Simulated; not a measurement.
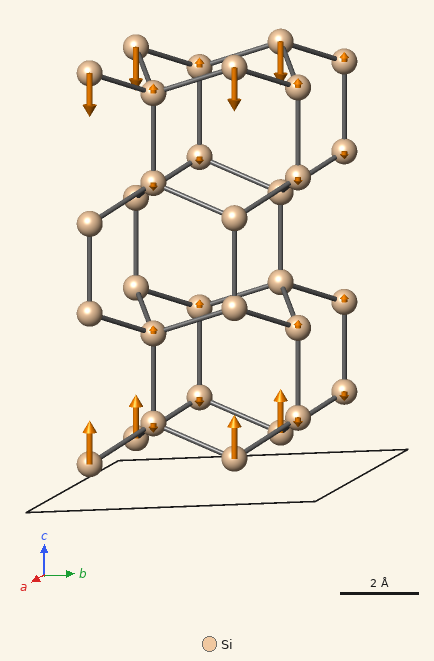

This is a relaxation of a slab of composition Si (cut from the P6_3/mmc phase). The starting structure is drawn; orange arrows show the displacements, magnified 10 times.

The picture is a ball-and-stick view of the 2 × 2 repeat of the cell, outlined in the plane, without the vacuum, seen slightly off an axis.

Case: (0 0 1) slab, atoms relaxed. The slab is the (0 0 1) face of Si.

The calculation used an electronic-structure code, DFT r2SCAN, scalar-relativistic, plane waves, PAW.

The input:
```yaml
crystal:
  lattice:
    - [3.8319083588, 0.0, 0.0]
    - [-1.9159541794, 3.3185299837, 0.0]
    - [0.0, 0.0, 25.312951834]
  atoms:
    - { symbol: Si, position: [0.6666666667, 0.3333333333, 0.2962910074] }
    - { symbol: Si, position: [0.3333333333, 0.6666666667, 0.3279041508] }
    - { symbol: Si, position: [0.3333333333, 0.6666666667, 0.421559288] }
    - { symbol: Si, position: [0.6666666667, 0.3333333333, 0.4531724314] }
    - { symbol: Si, position: [0.6666666667, 0.3333333333, 0.5468275686] }
    - { symbol: Si, position: [0.3333333333, 0.6666666667, 0.578440712] }
    - { symbol: Si, position: [0.3333333333, 0.6666666667, 0.6720958492] }
    - { symbol: Si, position: [0.6666666667, 0.3333333333, 0.7037089926] }
basis:
  ecutwfc: 500
kpoints:
  mp_grid: { grid: [9, 9, 1] }
hamiltonian:
  xc: r2scan
scf:
  occupations: { method: gaussian, width: 0.05 }
output:
  forces: true
  eigenvalues: true
relax:
  adjacent_minimum: "off"
  f_tol: 0.02
  max_steps: 60
efield:
  axis: 3
  dipole_correction: true
  ramp_width: 0.04
```

Command:
```bash
dft run input.yaml --threads 1 --pin off --max-ram 2560MiB --backend cpu --events-out ev --progress --plain --runs-dir out
```

**Describe the change and its energy.**

The largest moves relative to the structure's centre, 0.12 Å, are those of Si1 and Si8. Si8 goes along the normal (−c). The cell stays as it was. Near-neighbour distances that change, for instance: Si2–Si3 2.371 → 2.417 Å, Si1–Si2 2.353 → 2.309 Å, Si3–Si4 2.353 → 2.346 Å, Si4–Si5 2.371 → 2.366 Å. Bond angles that change, for instance: Si6–Si7–Si8 109.9° → 106.6°, Si8–Si7–Si8 109.1° → 112.2°. After 3 geometry steps the energy has fallen by 98.2 meV per cell of the calculation. The largest force component goes from 0.84 to 0.017 eV/Å. The run took 3.1 min on 1 thread of Intel(R) Xeon(R) Processor @ 2.50GHz (Skylake/Cascade Lake) (shared host), peak memory 1.1 GiB.
